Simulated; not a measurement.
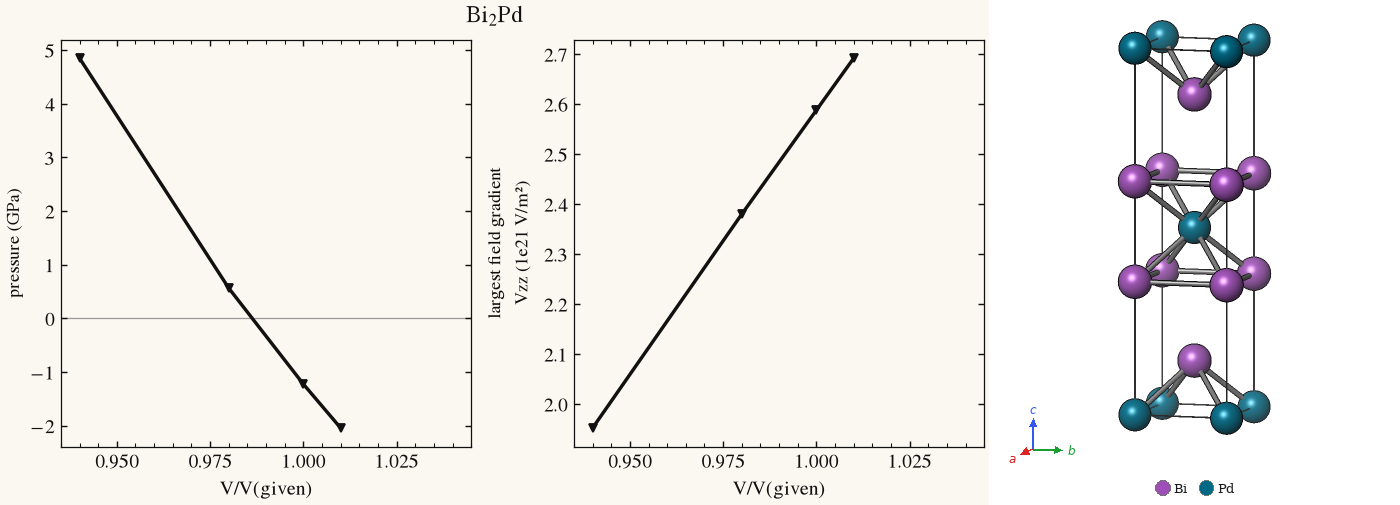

The plot gives the computed pressure and largest field gradient Vzz against V/V(given) for Bi₂Pd, space group I4/mmm (No. 139). The conventional cell is drawn beside the plot.

Cell as given: a = 6.913 Å, b = 6.913 Å, c = 6.913 Å, α = 151.85°, β = 151.85°, γ = 40.23°; 3 atoms.

Computed with an electronic-structure code: periodic Kohn-Sham DFT of a crystal at fixed atoms, scaled to the stated factor times the given cell; pressure positive in compression. Level: PBEsol, no spin-orbit coupling.

```json
{"setting": "method", "value": "all-electron PAW"}
{"setting": "relativity", "value": "scalar"}
{"setting": "k mesh", "value": "15×15×15"}
{"setting": "occupations", "value": "Fermi–Dirac"}
{"setting": "smearing width", "value": "0.08 eV"}
{"setting": "nucleus", "value": "Gaussian"}
```

V(given) is 24.46 Å³/atom.

The point at V/V(given) 1.04 is left out of the plot. What does the calculation give there?

| V/V(given) | pressure (GPa) | largest field gradient Vzz (1e21 V/m²) |
| --- | --- | --- |
| 1.04 | −4.224 | 3.000 |

Note: field gradient without spin-orbit coupling on heavy atoms; no gap: field gradients move with the k mesh; no spin-orbit coupling on heavy atoms; the atomic fractions, and in a volume scan the shape, are frozen while scaling, which makes layered, chain and framework solids too stiff.

Run times: 5 timed runs behind this (inputs of 3 atoms) took 38 to 45 s of wall time each (median 39 s), on one thread of Intel Xeon 6975P-C (Granite Rapids). Launch command: `dft run input.yaml --threads 1 --pin off --max-ram 4096MiB --backend cpu --events-out ev --progress --plain --runs-dir out`. The hosts were shared, so the times are rough. The program was a development build.
